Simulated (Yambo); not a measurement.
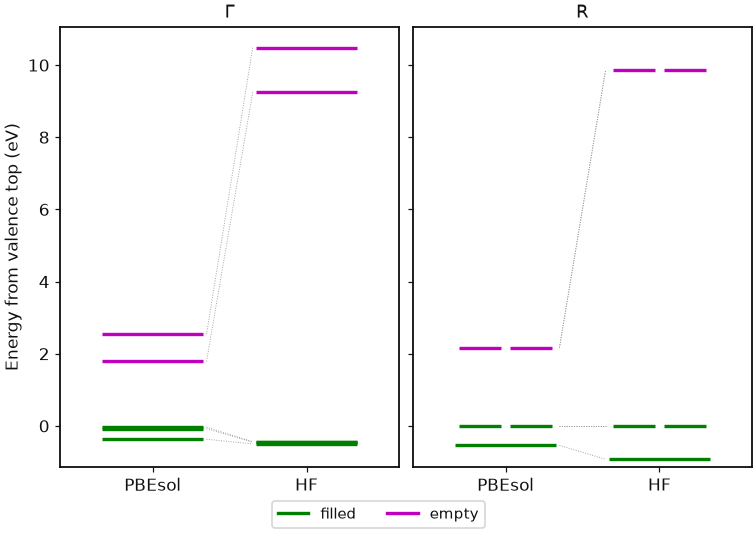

Levels at Γ and R in PBEsol and in HF, each set counted from its own valence top. Only the states that were corrected are drawn, so degenerate partners can be missing. In reduced coordinates of the cell that was run, R is (0, −0.5, −0.5).

System: Br, space group Cmce (No. 64), 4 atoms in the primitive cell; a = 4.09 Å, b = 4.09 Å, c = 8.70 Å, α = 90.00°, β = 90.00°, γ = 69.26°. Starting point: PBEsol, PseudoDojo 0.4.1 SR PBEsol standard, no spin polarisation, no spin-orbit coupling, 4×4×2 k mesh, 626 eV cutoff, fixed occupations (Yambo 5.3.0). Many-body step: HF with cutoff of exchange and Vxc 46 Ry.

By how much does the gap open?

Answer. Over the k points that were corrected, the smallest gap goes from 1.79 eV in PBEsol (R to Γ) to 9.24 eV in HF (R to Γ), a change of +7.45 eV (+418 %).

Is the correction a rigid shift of the empty levels?

Answer. Counted from the valence top, the lowest empty level moves by +7.45 eV at Γ and +7.69 eV at R: a spread of 0.24 eV on a mean of 7.57 eV, so one scissor shift describes this level well. Only two empty levels a point were corrected, so a higher one could drop under them. The top filled level also moves against the valence top, by −0.40 eV at Γ.

| k point | PBEsol direct gap (eV) | HF direct gap (eV) |
| --- | --- | --- |
| Γ | 1.82 | 9.68 |
| R | 2.17 | 9.86 |

Hartree-Fock has no screening and overstates gaps by far. Spin-orbit coupling is left out, which matters for Br. The k mesh is thin for exact exchange.

Cost: a run of the Yambo calculation behind this (4 atoms in its input) took 1.1 s of wall time on one thread of Intel Xeon 6975P-C (Granite Rapids). The host was shared with other jobs, which can slow a run. The ground-state run before it isn't counted.
